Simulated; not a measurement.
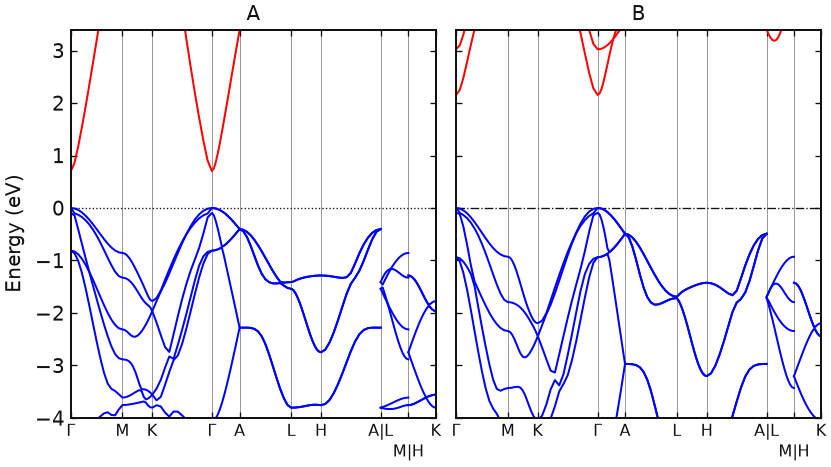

Band structures of two compounds with space group P6_3mc and 4 atoms in the cell that differ in one element, each in its own cell. Zero is the valence-band top, or the Fermi level for a metal. Method: DFT PBEsol, scalar-relativistic, plane waves, PAW, no spin polarisation.

> Which panel is which compound? They are ZnO and ZnS.

A is ZnO; B is ZnS. Gaps along the path: ZnO 0.70 eV (direct), at 11.8 Å³ per atom; ZnS 2.15 eV (direct), at 19.2 Å³ per atom. Going from O to the heavier S widens the gap by 1.45 eV.

Cost: of two timed runs behind this (PBEsol single point; inputs of 4 atoms), the shorter took 19 s of wall time and the longer 24 s, on 4 threads (processor not recorded). The program was a development build.
